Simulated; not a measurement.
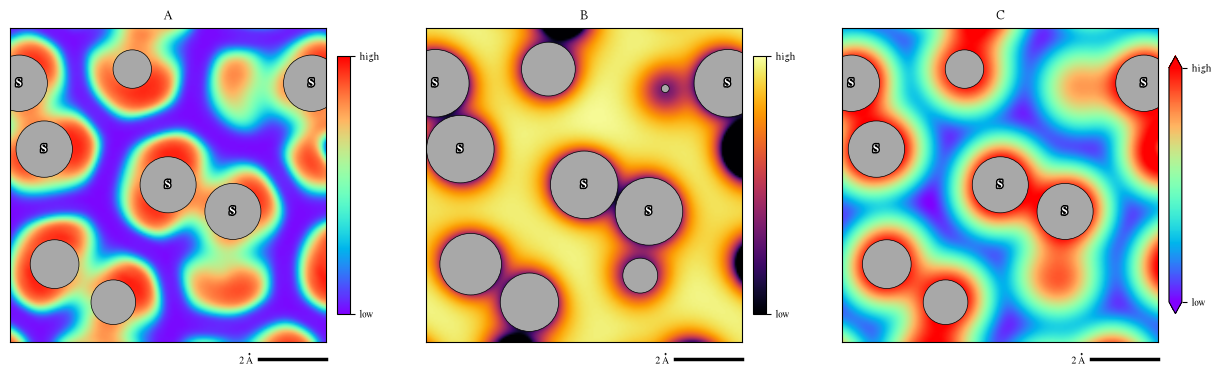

S: 3 fields on the (111) plane of the conventional cell, with unlabelled colour scales. Grey discs cover the atomic cores.

Space group P3₂21; a cell that goes back to a database of computed crystals (as listed there, or changed since), not necessarily the ambient phase.

All numbers below come from DFT PBE+D3(BJ), scalar-relativistic, plane waves, PAW.

> Which field does each panel show? The fields are: electron localisation function, electrostatic potential energy of an electron and valence pseudo-density.

Panel A: electron localisation function. Panel B: electrostatic potential energy of an electron (low next to the atoms, rising into the space between them). Panel C: valence pseudo-density.

The PBE+D3(BJ) single point behind this (9 atoms in its input) took 2.3 min of wall time on 2 threads of Arm Neoverse V1. The host was shared with other jobs. The program was a development build.
